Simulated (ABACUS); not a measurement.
**Energy of NiS along an even scaling of the cell**

System: NiS (4 atoms in the cell).
Method: Kohn-Sham DFT of a periodic cell, PBE, PseudoDojo NC SR 0.4.1 PBE standard, spin-polarised (ABACUS 3.10.1).

The 7 runs differ only in the geometry, by an even scaling of the cell at fixed fractional positions. The structure derives from an entry of the Crystallography Open Database.

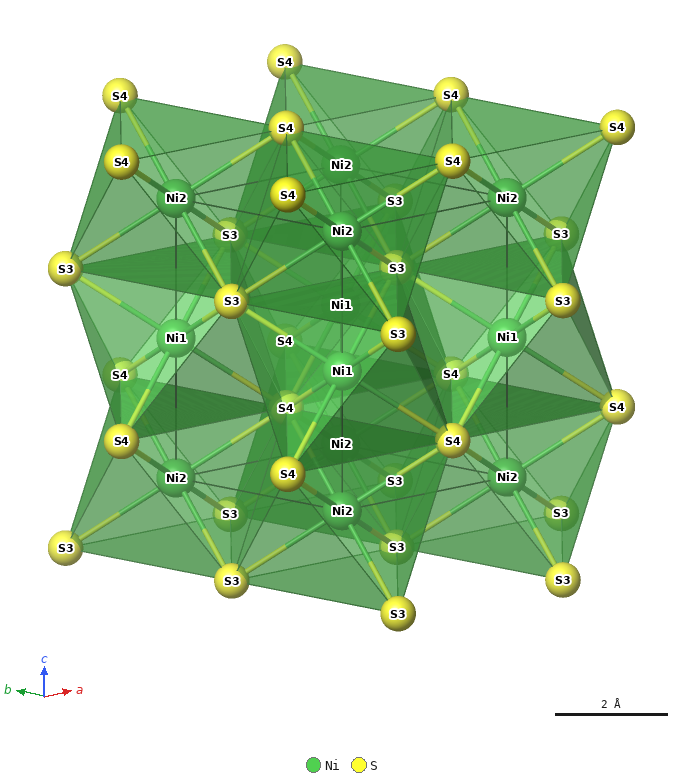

Figure 1. The structure of run 4 (polyhedral view of the cell of the calculation, seen at an oblique angle; polyhedra are completed across the faces of the cell; atoms are numbered from 1 in the order of the input).

## The input of run 4
```
INPUT_PARAMETERS
suffix              NiS
calculation         scf
basis_type          pw
pseudo_dir          ./
symmetry            1
dft_functional      pbe
ecutwfc             98
pseudo_rcut         10
nspin               2
nbands              30
ks_solver           dav
smearing_method     fd
smearing_sigma      0.00367493
scf_thr             1e-08
scf_nmax            100
mixing_type         broyden
mixing_beta         0.4
cal_force           1
cal_stress          1
kpar                4
```

## File STRU of run 4
```
ATOMIC_SPECIES
Ni 58.6934 Ni.upf
S 32.0600 S.upf

LATTICE_CONSTANT
1.8897261246

LATTICE_VECTORS
3.4250000000 0.0000000000 0.0000000000
-1.7125000000 2.9661370080 0.0000000000
0.0000000000 0.0000000000 5.3400000000

ATOMIC_POSITIONS
Direct

Ni
0.0
2
0.0000000000 0.0000000000 0.5000000000 1 1 1 mag 1
0.0000000000 0.0000000000 0.0000000000 1 1 1 mag 1

S
0.0
2
0.6666666667 0.3333333333 0.7500000000 1 1 1 mag 0
0.3333333333 0.6666666667 0.2500000000 1 1 1 mag 0
```

## File KPT of run 4
```
K_POINTS
0
Gamma
9 9 5 0 0 0
```

Command:
```bash
OMP_NUM_THREADS=1 mpirun -np 4 abacus > log
```

Run 3 differs from it as follows:
```diff
-3.4250000000 0.0000000000 0.0000000000
--1.7125000000 2.9661370080 0.0000000000
-0.0000000000 0.0000000000 5.3400000000
+3.4020127302 0.0000000000 0.0000000000
+-1.7010063651 2.9462294484 0.0000000000
+0.0000000000 0.0000000000 5.3041599939
```

## Results, with one run withheld

| run | volume per atom (Å³) | free energy per atom, from the lowest run given (meV) | pressure (GPa) |
| --- | --- | --- | --- |
| 1 | 12.749 | 13.16 | 7.41 |
| 2 | 13.020 | 3.52 | 3.99 |
| 3 | 13.291 | ? | ? |
| 4 | 13.562 | 0.00 | −1.76 |
| 5 | 13.834 | 5.00 | −4.18 |
| 6 | 14.105 | 13.85 | −6.32 |
| 7 | 14.376 | 26.13 | −8.23 |

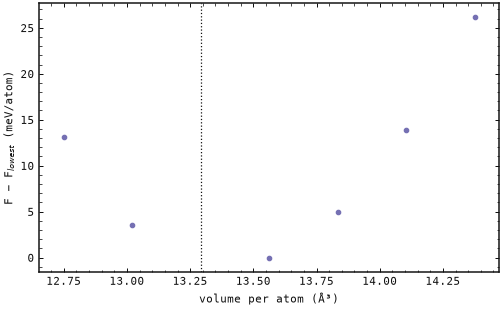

Figure 2. Free energy per atom of the runs given; the dotted line marks run 3.

Estimate the energy of run 3 from the others.

A cubic polynomial in V^(−2/3) (the Birch–Murnaghan form), fitted to the 6 runs given, misses them by at most 0.01 meV per atom. With x = V^(−2/3) − 0.17562 Å⁻², it reads F = 0.28685 − 1417 x + 4.0167e+05 x² + 8.0363e+05 x³ (meV per atom). At run 3 it gives −0.67 meV per atom, and the run itself gives −0.67. The slope of the fit gives a pressure −dF/dV of 0.99 GPa there, and the run prints 0.95 GPa. The fit has its minimum at 13.386 Å³ per atom, where V d²F/dV² gives 136 GPa. Cell shape and fractional positions are held, so this is the stiffness under even scaling; the relaxed bulk modulus wasn't computed.

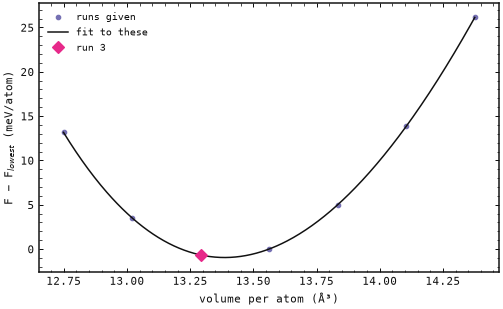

Figure 3. The fit and the withheld run.

## Some lines of the output (run 3)
```
[...]
 E_Fermi        0.9896299092         13.4646056764
 E_Fermi        0.9934745546         13.5169147605
 E_Fermi        0.9965519617         13.5587850317
 E_Fermi        0.9970880435         13.5660787992
 E_Fermi        0.9972857823         13.5687691732
 E_Fermi        0.9972553716         13.5683554144
 E_Fermi        0.9971889764         13.5674520619
 E_Fermi        0.9972063078         13.5676878676
 E_KS(sigma->0) -715.3865902552      -9733.3339002619
 E_Fermi        0.9972282297         13.5679861303
 final etot is -9733.34539 eV
 EFERMI = 13.56798613 eV
 TOTAL-PRESSURE: 9.458233 KBAR
 !FINAL_ETOT_IS -9733.3453899890464527 eV
```

Timing: 7 timed runs behind this (PBE equation of state; inputs of 4 atoms) took 65 s to 1.9 min of wall time each (median 74 s), on 4 MPI ranks of Intel Xeon Platinum 8488C (Sapphire Rapids). The hosts were shared with other jobs.
